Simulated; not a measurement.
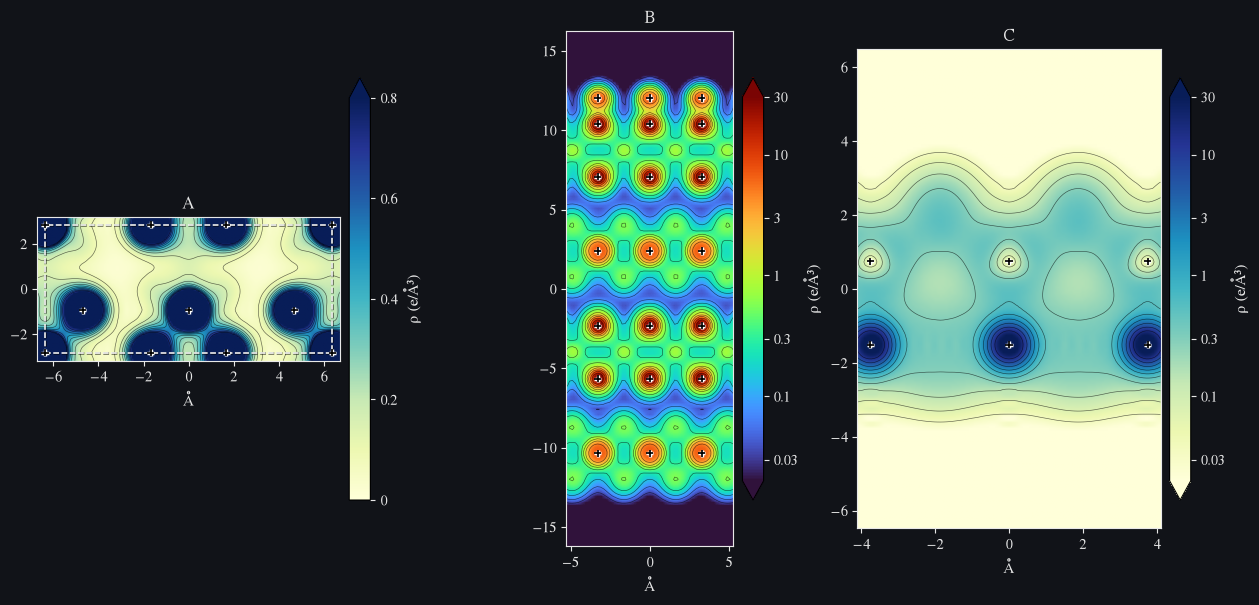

The valence electron density of 3 systems, each on a plane through atoms (crosses mark nuclei in the plane).

Theory: DFT PBE+D3(BJ), scalar-relativistic, plane waves, PAW.

System 1: MoSe2, the (110) plane of the conventional cell. Space group P6₃/mmc; computed without spin polarisation.

System 2: Mo4Se8O (slab), the (010) plane of the calculation cell, a cut from vacuum to vacuum. The program warned that a starting moment wasn't kept; spin-polarised, but the moments vanished.

```cif
data_structure
_symmetry_space_group_name_H-M 'P 1'
_symmetry_Int_Tables_number 1
_cell_length_a 3.2762
_cell_length_b 3.2762
_cell_length_c 41.4467
_cell_angle_alpha 90.000
_cell_angle_beta 90.000
_cell_angle_gamma 120.000
_cell_volume 385.27
loop_
_atom_site_label
_atom_site_type_symbol
_atom_site_fract_x
_atom_site_fract_y
_atom_site_fract_z
_atom_site_occupancy
Se1 Se 0.33333 0.66667 0.20508 1
Mo1 Mo 0.66667 0.33333 0.24548 1
Se2 Se 0.33333 0.66667 0.28589 1
Se3 Se 0.66667 0.33333 0.35867 1
Mo2 Mo 0.33333 0.66667 0.39908 1
Se4 Se 0.66667 0.33333 0.43948 1
Se5 Se 0.33333 0.66667 0.51253 1
Mo3 Mo 0.66667 0.33333 0.55294 1
Se6 Se 0.33333 0.66667 0.59335 1
Se7 Se 0.66667 0.33333 0.66622 1
Mo4 Mo 0.33333 0.66667 0.70667 1
Se8 Se 0.66667 0.33333 0.74615 1
O1 O 0.66667 0.33333 0.78559 1
```

System 3: CoSi2 (slab), the (100) plane of the calculation cell, a cut from vacuum to vacuum. Relaxed with some atoms held in place (force components of up to 0.7 eV/Å remain on those); computed without spin polarisation.

```cif
data_structure
_symmetry_space_group_name_H-M 'P 1'
_symmetry_Int_Tables_number 1
_cell_length_a 7.5013
_cell_length_b 7.5013
_cell_length_c 20.5936
_cell_angle_alpha 90.000
_cell_angle_beta 90.000
_cell_angle_gamma 120.000
_cell_volume 1003.55
loop_
_atom_site_label
_atom_site_type_symbol
_atom_site_fract_x
_atom_site_fract_y
_atom_site_fract_z
_atom_site_occupancy
Si1 Si 0.50000 0.50000 0.38847 1
Si2 Si 0.50000 0.00000 0.38847 1
Si3 Si 0.00000 0.50000 0.38847 1
Si4 Si 0.00000 0.00000 0.38847 1
Co1 Co 0.33333 0.16667 0.42565 1
Co2 Co 0.33333 0.66667 0.42565 1
Co3 Co 0.83333 0.16667 0.42565 1
Co4 Co 0.83333 0.66667 0.42565 1
Si5 Si 0.66667 0.33333 0.46282 1
Si6 Si 0.66667 0.83333 0.46282 1
Si7 Si 0.16667 0.33333 0.46282 1
Si8 Si 0.16667 0.83333 0.46282 1
Si9 Si 0.83333 0.66667 0.53557 1
Si10 Si 0.83333 0.16667 0.53557 1
Si11 Si 0.33333 0.66667 0.53557 1
Si12 Si 0.33333 0.16667 0.53557 1
Co5 Co 0.66667 0.33333 0.57596 1
Co6 Co 0.66667 0.83333 0.57596 1
Co7 Co 0.16667 0.33333 0.57596 1
Co8 Co 0.16667 0.83333 0.57596 1
Si13 Si 0.00000 0.50000 0.61006 1
Si14 Si 0.00000 0.00000 0.61006 1
Si15 Si 0.50000 0.50000 0.61006 1
Si16 Si 0.50000 0.00000 0.61006 1
```

Match each panel to its system.

Panel A is system 1, MoSe2: the plane holds Mo and Se. Mo–Se (2.53 Å): the density is about 0.53 e/Å³ at the midpoint. Panel B is system 2, Mo4Se8O: the plane holds Mo, Se and O. Se–O (1.63 Å): the density is about 1.6 e/Å³ at the midpoint. Panel C is system 3, CoSi2: the plane holds Co and Si. Co–Si (2.26 Å): the density is about 0.57 e/Å³ at the midpoint.

Wall-clock times: PBE+D3(BJ) cell relaxation (6 atoms), 18 s on 2 threads; PBE+D3(BJ) relaxation (2 runs, 13 to 24 atoms), 24 s to 3.3 min each on 4 to 8 threads. They ran on Intel Xeon 6975P-C (Granite Rapids) or Intel Xeon Platinum 8259CL (Skylake/Cascade Lake). Launch command of the longest: `dft run input.yaml --threads 4 --pin off --max-ram 10240MiB --backend cpu --events-out ev --progress --plain --runs-dir out`. The times give a sense of scale, and aren't a controlled comparison. The hosts were shared, so the times are rough. The program was a development build.
